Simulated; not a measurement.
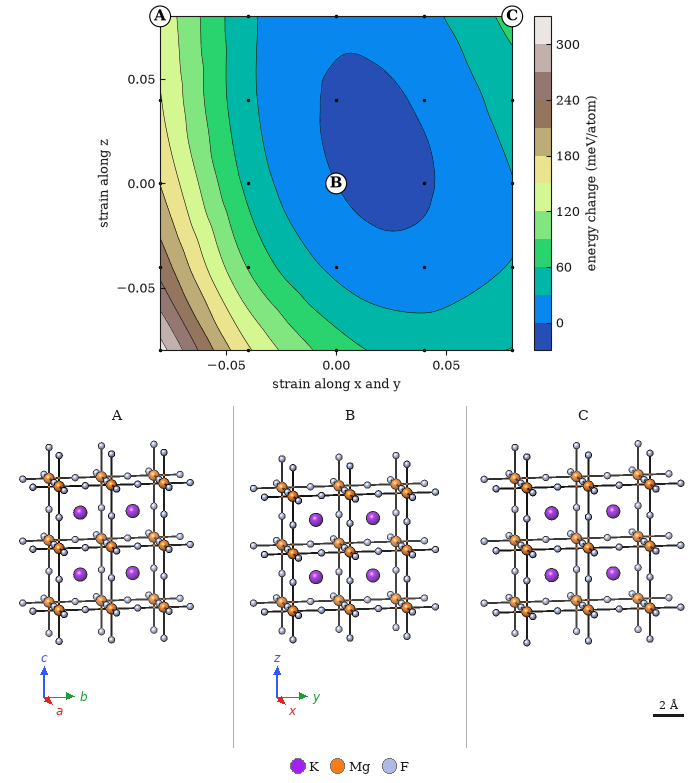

A scan of crystalline KMgF$_{3}$ (Pm-3m): the cell is strained equally along x and y and separately along z, with the atoms kept at their fractional coordinates. x, y and z are the Cartesian axes of the input. The map is interpolated between the computed points (dots). The lettered frames are marked on it. A ball-and-stick model of the cell of the calculation, repeated 1 × 2 × 2 with one cell outlined, seen slightly off an axis.

Theory: DFT PBE, scalar-relativistic, plane waves, PAW. Settings: plane-wave cutoff 420 eV; k-point mesh 6 × 6 × 6; occupations gaussian; smearing width 0.05 eV; no spin polarisation. Energies (free energies at the smearing named) are counted from the cell as listed in its source, which wasn't relaxed.

**What does the map show?**

In pairs of (strain along x and y; strain along z): the lowest computed point lies at (0.000, 0.040) (−4 meV/atom), the highest at (−0.080, −0.080) (313 meV/atom). The valley is tilted: raising the in-plane strain is made harder by raising the strain along z. Over the ranges scanned the energy rises more along the first axis, the in-plane strain. The pressure runs from −8.0 GPa at (0.080, 0.080) to 39.0 GPa at (−0.080, −0.080). The frames lie at A (−0.080, 0.080): 140 meV/atom, B (0.000, 0.000): 0 meV/atom, C (0.080, 0.080): 70 meV/atom.

Time and hardware: 25 of the runs behind this (PBE single point; inputs of 5 atoms) took 1.6 to 5.1 s of wall time each (median 3.4 s), on one thread of Arm Neoverse V1 or Arm Neoverse V2. Launch command: `dft run input.yaml --threads 1 --pin off --max-ram 2560MiB --backend cpu --events-out ev --progress --plain --runs-dir out`. The hosts were shared with other jobs. The program was a development build.
